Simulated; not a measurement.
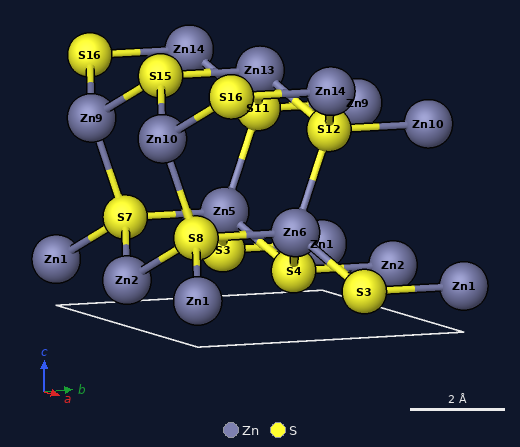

A slab of composition ZnS (cut from the P6_3mc phase), before the constrained relaxation. A ball-and-stick model of the cell of the calculation, outlined in the plane, without the vacuum (origin shifted), seen slightly off an axis.

Case: clean slab, lower planes held. The slab is the (1 0 0) face of ZnS. 8 atoms are held fixed.

Method: DFT PBE+D3(BJ), scalar-relativistic, plane waves, PAW.

The input:
```yaml
crystal:
  lattice:
    - [7.5878855819, 0.0, 0.0]
    - [0.0, 6.2354893696, 0.0]
    - [0.0, 0.0, 20.3808677833]
  atoms:
    - { symbol: Zn, position: [0.5, 0.9943873708, 0.3925249938] }
    - { symbol: Zn, position: [0.0, 0.9943873708, 0.3925249938] }
    - { symbol: S, position: [0.5, 0.6206126292, 0.3925249938] }
    - { symbol: S, position: [0.0, 0.6206126292, 0.3925249938] }
    - { symbol: Zn, position: [0.75, 0.4943873708, 0.4462624969] }
    - { symbol: Zn, position: [0.25, 0.4943873708, 0.4462624969] }
    - { symbol: S, position: [0.75, 0.1206126292, 0.4462624969] }
    - { symbol: S, position: [0.25, 0.1206126292, 0.4462624969] }
    - { symbol: Zn, position: [0.75, 0.9943873708, 0.5537375031] }
    - { symbol: Zn, position: [0.25, 0.9943873708, 0.5537375031] }
    - { symbol: S, position: [0.75, 0.6206126292, 0.5537375031] }
    - { symbol: S, position: [0.25, 0.6206126292, 0.5537375031] }
    - { symbol: Zn, position: [0.0, 0.4943873708, 0.6074750062] }
    - { symbol: Zn, position: [0.5, 0.4943873708, 0.6074750062] }
    - { symbol: S, position: [0.0, 0.1206126292, 0.6074750062] }
    - { symbol: S, position: [0.5, 0.1206126292, 0.6074750062] }
basis:
  ecutwfc: 420
kpoints:
  mp_grid: { grid: [2, 3, 1] }
hamiltonian:
  xc: pbe
  dispersion: d3bj
scf:
  occupations: { method: gaussian, width: 0.05 }
output:
  forces: true
  eigenvalues: true
  write_density: true
  write_potential: true
  elf: true
  volumetric_format: npy
relax:
  adjacent_minimum: "off"
  f_tol: 0.03
  max_steps: 70
  constraints: [{ sites: [0, 1, 2, 3, 4, 5, 6, 7] }]
efield:
  axis: 3
  dipole_correction: true
  ramp_width: 0.04
```

Command:
```bash
dft run input.yaml --threads 4 --pin off --max-ram 10240MiB --backend cpu --events-out ev --progress --plain --runs-dir out
```

> What does the optimiser find from here?

After 4 geometry steps the energy has fallen by 0.940 eV per cell of the calculation. Largest force component left free by the constraints: 1.2 eV/Å at the start, 0.016 eV/Å at the end. The largest moves, 0.59 Å, are those of Zn13 and Zn14. Zn13 goes at 39° to the normal (−c side). By element the largest moves are Zn 0.59 Å, S 0.22 Å. The cell stays as it was. Among the contacts that change: Zn13–S15 2.331 → 2.210 Å, S7–Zn9 2.328 → 2.429 Å, S11–Zn13 2.328 → 2.268 Å, Zn5–S11 2.328 → 2.383 Å. Among the angles between lasting bonds that change: Zn6–S12–Zn13 109.2° → 94.9°, S11–Zn14–S16 109.8° → 122.5°, Zn9–S16–Zn14 109.8° → 97.9°.

History of the run:

```
step  E − E(0), meV/atom  largest force component, eV/Å
   0                0.00                         1.2057
   1              -36.31                         0.7187
   2              -54.84                         0.3122
   3              -58.62                         0.0659
   4              -58.74                         0.0157
```

After the run, drawn alike:

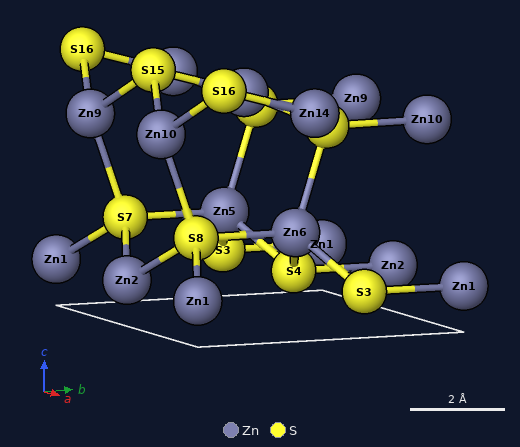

A run of the PBE+D3(BJ) relaxation behind this (16 atoms in its input) took 79 s of wall time on 4 threads of Intel Xeon at 2.7 GHz, with a peak memory of 1.6 GiB. The host was shared, so the time is rough. The program was a development build.
